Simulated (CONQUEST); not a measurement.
## A series of single points on Ti

System: Ti (Fm-3m, 2 atoms in the cell).
Method: Kohn-Sham DFT of a periodic cell, PBE, PseudoDojo NC PBE, no spin polarisation (CONQUEST 1.3).

The 7 runs differ only in the geometry, by an even scaling of the cell at fixed fractional positions. The structure derives from an entry of the Crystallography Open Database.

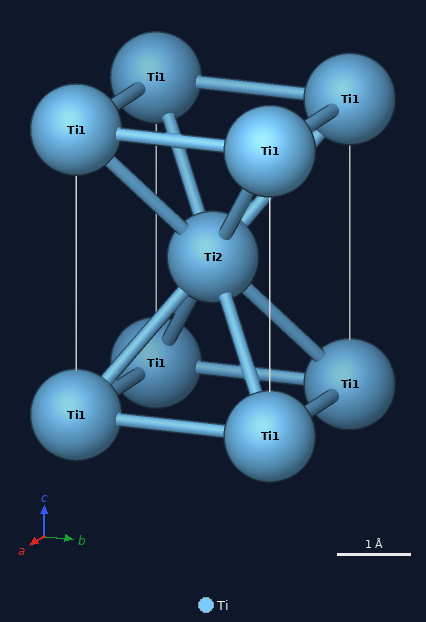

Figure 1. The structure of run 4 (ball-and-stick view of the cell of the calculation, seen at an oblique angle; atoms are numbered from 1 in the order of the input).

## Input of run 4
```
IO.Title Ti
IO.Coordinates coords.dat
IO.FractionalAtomicCoords T
IO.Iprint 2
IO.Iprint_init 1
General.NumberOfSpecies 1
General.PseudopotentialType hamann
AtomMove.TypeOfRun static
AtomMove.FullStress T
Grid.PointsAlongX 32
Grid.PointsAlongY 32
Grid.PointsAlongZ 48
DM.SolutionMethod diagon
Diag.MPMesh T
Diag.GammaCentred T
Diag.MPMeshX 8
Diag.MPMeshY 8
Diag.MPMeshZ 6
Diag.kT 0.00183747
minE.SCTolerance 1e-6
SC.MaxIters 100
IO.AtomChargeOutput T
%block ChemicalSpeciesLabel
1 47.880 Ti
%endblock
```

Command:
```bash
Conquest
```

Lattice vectors (Å) and fractional positions of run 4:
```
   2.870854    0.000000    0.000000
   0.000000    2.870854    0.000000
   0.000000    0.000000    4.060000
Ti  0.000000  0.000000  0.000000
Ti  0.500000  0.500000  0.500000
```

Run 3 has the same physical settings and fractional positions; its lattice vectors (Å) are:
```
   2.851585    0.000000    0.000000
   0.000000    2.851585    0.000000
   0.000000    0.000000    4.032751
```

## Results, with one run withheld

```tsv
run	volume per atom (Å³)	free energy per atom, from the lowest run given (meV)	pressure (GPa)
1	15.727	78.27	14.39
2	16.062	51.47	10.83
3	16.396	?	?
4	16.731	15.12	5.76
5	17.065	6.55	2.78
6	17.400	0.56	1.85
7	17.735	0.00	−1.21
```

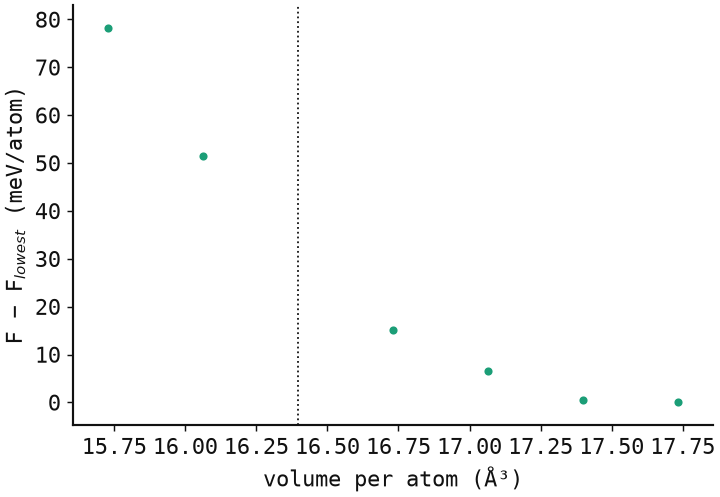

Figure 2. Free energy per atom of the runs given; the dotted line marks run 3.

Estimate the energy of run 3 from the others.

A cubic polynomial in V^(−2/3) (the Birch–Murnaghan form), fitted to the 6 runs given, misses them by at most 0.63 meV per atom. With x = V^(−2/3) − 0.15268 Å⁻², it reads F = 14.54 + 5795.2 x + 5.7355e+05 x² + 7.2144e+05 x³ (meV per atom). At run 3 it gives 30.61 meV per atom, and the run itself gives 31.11. The slope of the fit gives a pressure −dF/dV of 8.48 GPa there, and the run prints 8.77 GPa. The two needn't agree exactly: the fit is approximate, and the printed stress carries an error of its own. The fit has its minimum at 17.639 Å³ per atom, where V d²F/dV² gives 98.9 GPa: the bulk modulus at this level, since symmetry fixes the shape and the positions.

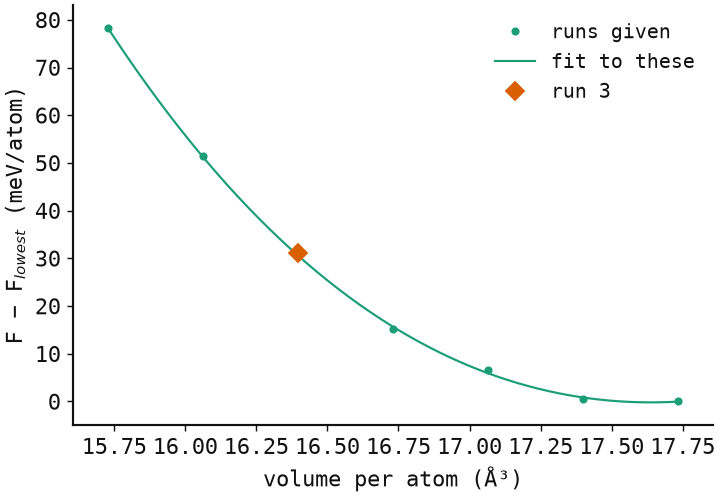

Figure 3. The fit and the withheld run.

## Some lines of the output (run 3)
```
[...]
          DFT Total Energy                 :      -118.677833489151823 Ha
          Free Energy (E-TS)               :      -118.692143475550793 Ha
          DFT Total Energy                 :      -118.690983771445588 Ha
          Free Energy (E-TS)               :      -118.692079829245969 Ha
          DFT Total Energy                 :      -118.691105097239799 Ha
          Free Energy (E-TS)               :      -118.692094650993781 Ha
          DFT Total Energy                 :      -118.691105698286904 Ha
          Free Energy (E-TS)               :      -118.692094665988748 Ha
          DFT Total Energy                 :      -118.691105807440010 Ha
          Free Energy (E-TS)               :      -118.692094437741659 Ha
          DFT Total Energy                 :      -118.691105592924600 Ha
      | Free Energy as E-TS      =      -118.692094437741659 Ha
      |* DFT total energy        =      -118.691105592924600 Ha
    force: Average pressure:      8.77236530 GPa
```

Notes: With a small basis of atomic orbitals these values can differ much from converged plane-wave results.

Cost: 7 timed runs behind this (PBE equation of state) took 60 to 71 s of wall time each (median 64 s), on one thread of Intel Xeon 6975P-C (Granite Rapids). The hosts were shared, so the times are rough.
